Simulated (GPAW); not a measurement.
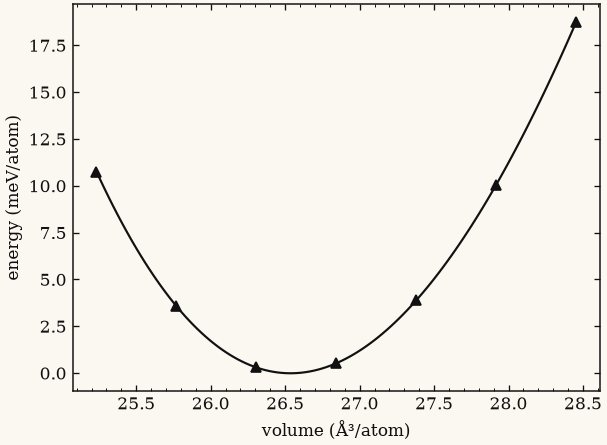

The picture above shows the energy against volume for Sr₃SnO, space group Pm-3m (No. 221).

Structure:
```
Sn Sr O
1.0
     5.12000    0.00000    0.00000
     0.00000    5.12000    0.00000
     0.00000    0.00000    5.12000
Sn Sr O
1 3 1
Cartesian
  0.0000 0.0000 0.0000
  2.5600 2.5600 0.0000
  0.0000 2.5600 2.5600
  2.5600 0.0000 2.5600
  2.5600 2.5600 2.5600
```

Method: PAW DFT in plane waves, on a grid or in atomic orbitals, no spin polarisation; energies at scaled volumes of the given cell, shape and fractions fixed, counted from the fit's minimum, third-order Birch-Murnaghan fit (GPAW 26.7.0). Level: WC.

- k mesh: 4×4×4
- occupations: Fermi–Dirac
- smearing width: 0.05 eV
- potentials: PAW data sets made by gpaw setup for the functional
- wave cutoff: 800 eV
- program settings: basis pw

From this curve and the settings, what does the calculation give for the pressure at the same points?

The pressure falls from 2.74 GPa at volume 25.23 Å³/atom to −2.96 GPa at 28.45 Å³/atom, and changes sign near 26.53 Å³/atom.

```
volume (Å³/atom)  pressure (GPa)
           25.23            2.74
           25.77            1.51
           26.31            0.41
           26.84           -0.57
           27.38           -1.46
           27.92           -2.25
           28.45           -2.96
```

Run time: the WC equation of state behind this (5 atoms in its input) took 5.9 min of wall time on one thread of Arm Neoverse V2. The host was shared with other jobs.
